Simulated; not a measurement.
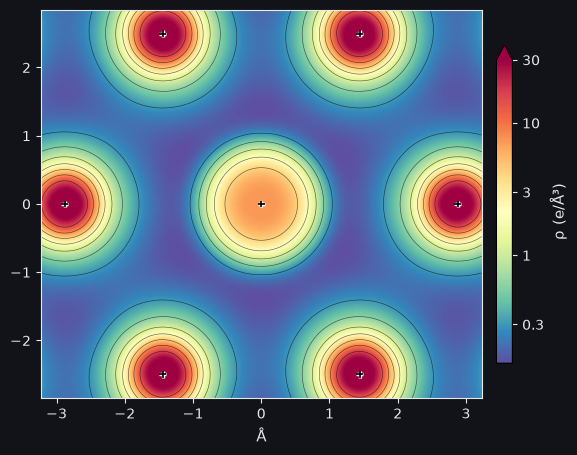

The valence electron density on a plane through atoms (crosses mark nuclei in the plane).

The calculation used DFT r2SCAN, scalar-relativistic, plane waves, PAW.

Candidates:
A. Sr, a = 4.85 Å, b = 4.85 Å, c = 5.00 Å, α = 90.00°, β = 90.00°, γ = 90.00°. Space group I4/mmm; changed on purpose from its base cell (strain +0.000 along x and y, +0.030 along z, atoms carried along).
B. ScGa$_{3}$, a = 4.08 Å, b = 4.08 Å, c = 4.08 Å, α = 90.00°, β = 90.00°, γ = 90.00°. Space group Pm-3m.

**Which system is this?**

Candidate B: ScGa$_{3}$ on the (111) plane of the conventional cell, which holds Sc and Ga. Sc–Ga (2.88 Å): the density is about 0.18 e/Å³ at the midpoint. Ga–Ga (2.88 Å): ρ is about 0.21 e/Å³ halfway.

Timing: of two timed runs behind this, the shorter took 28 s of wall time and the longer 2.5 min, on one thread of Arm Neoverse V1 or Intel Xeon at 2.5 GHz (Skylake/Cascade Lake). The hosts were shared, so the times are rough. The program was a development build.
